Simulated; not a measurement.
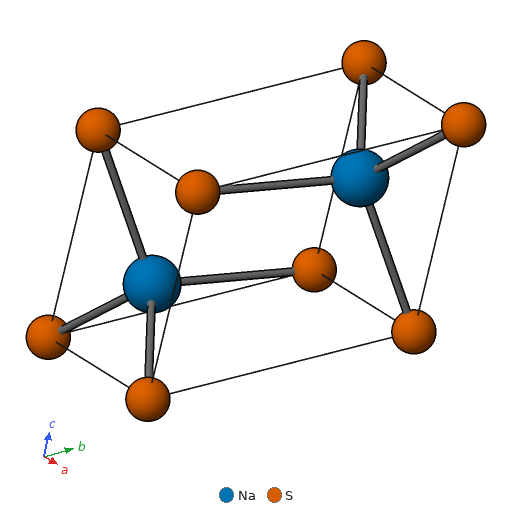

System: Na₂S, space group Fm-3m (No. 225). The picture shows the cell.

The given structure:
```xyz
3
Lattice="0.0000 2.8869 2.8869 2.8869 0.0000 2.8869 2.8869 2.8869 0.0000" Properties=species:S:1:pos:R:3 pbc="T T T"
Na    1.4435    1.4435    1.4435
Na    4.3304    4.3304    4.3304
S     0.0000    0.0000    0.0000
```

Computed with an electronic-structure code: Born effective charges by linear response at the zone centre, in units of the proton charge, Cartesian axes of the given cell; plane waves with PAW datasets. Level: PBE, no spin polarisation.

- wave cutoff: 420 eV
- k mesh: 8×8×8
- occupations: fixed
- pressure: 25 GPa

What does the calculation give for the mean Born effective charge of each atom? The cases: Na 1; Na 2; S.

The largest in size is that of S, −1.67 e, and the charges add up to 0.00 e. The charges are isotropic.

| atom | mean Born effective charge (e) |
| --- | --- |
| Na 1 | 0.833 |
| Na 2 | 0.833 |
| S | −1.666 |

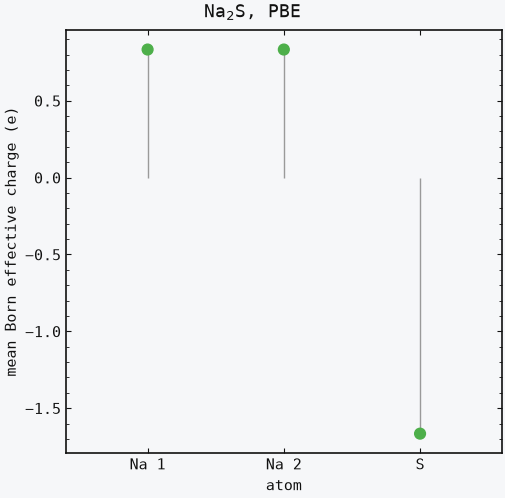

The PBE phonon run behind this took 63 s on one thread of Arm Neoverse V2, with a peak memory of 0.55 GiB. Command: `dft run input.yaml --threads 1 --pin off --max-ram 1228MiB --backend cpu --events-out ev --progress --plain --runs-dir out`. The host was shared, and the program was a development build.
